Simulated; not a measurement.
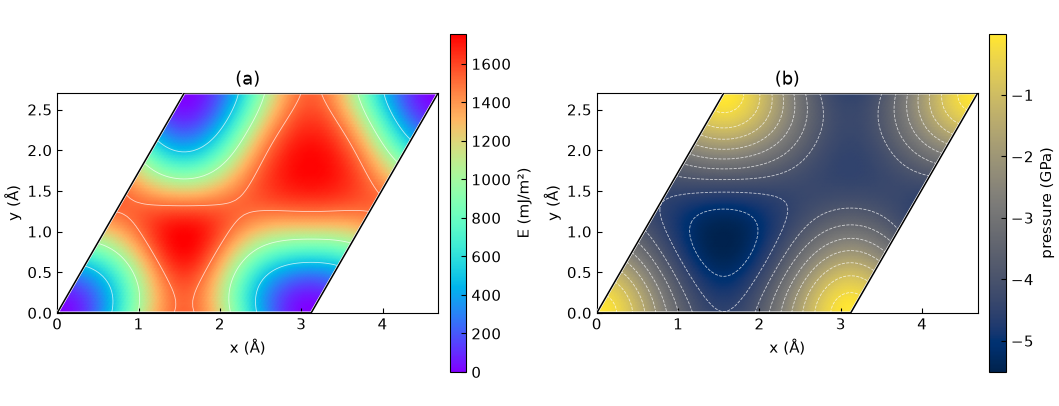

TaN (P6_3mc, No. 186; 8 atoms in the cell). Gamma surface: rigid slide across a plane, one fault a cell; the plane is (0 0 1) of the conventional cell, and the faces at the cut hold Ta and N. Places are given modulo a cell vector. The map is drawn in real space over the plane of the slide. Nothing is relaxed (rigid halves, spacing across the cut fixed). Grid: 6 × 6 points; 10 points were computed and 26 follow by symmetry. All energies are given in mJ/m² relative to the lowest grid point. Computed with an electronic-structure code, DFT PBEsol, scalar-relativistic, plane waves, PAW. Settings: cutoff 520 eV, k-mesh 14×14×4 in the order of the run's cell vectors, gaussian smearing 0.15 eV, no spin polarisation.

Panel (a) is the energy; panel (b) is the computed pressure, in GPa.

Drawn: a smooth colour map with a few white contour lines, the outline of one cell of the plane. Between grid points the surface is interpolated.

Q: How does the pressure vary over the map, and what is it at the lowest grid point?

A: It runs from −5.51 GPa at (2/6, 2/6) of the cell vectors to −0.01 GPa at (0/6, 0/6) of the cell vectors. At the lowest grid point, (0/6, 0/6) of the cell vectors, it is −0.01 GPa.

| slide along a2 ↓, slide along a1 → | 0/6 | 1/6 | 2/6 | 3/6 | 4/6 | 5/6 |
| --- | --- | --- | --- | --- | --- | --- |
| 5/6 | −1.20 | −1.20 | −2.64 | −4.11 | −4.11 | −2.64 |
| 4/6 | −3.44 | −3.15 | −3.44 | −4.11 | −4.49 | −4.11 |
| 3/6 | −4.49 | −4.86 | −4.86 | −4.49 | −4.11 | −4.11 |
| 2/6 | −3.44 | −4.86 | −5.51 | −4.86 | −3.44 | −2.64 |
| 1/6 | −1.20 | −3.15 | −4.86 | −4.86 | −3.15 | −1.20 |
| 0/6 | −0.01 | −1.20 | −3.44 | −4.49 | −3.44 | −1.20 |

Run time: the run behind this (8 atoms in its input) took 15 min on 4 threads of Intel Xeon at 2.5 GHz (Skylake/Cascade Lake). The command was `dft run input.yaml --threads 4 --pin off --max-ram 8192MiB --backend cpu --events-out ev --progress --plain --runs-dir out`. The host was shared, and the program was a development build.
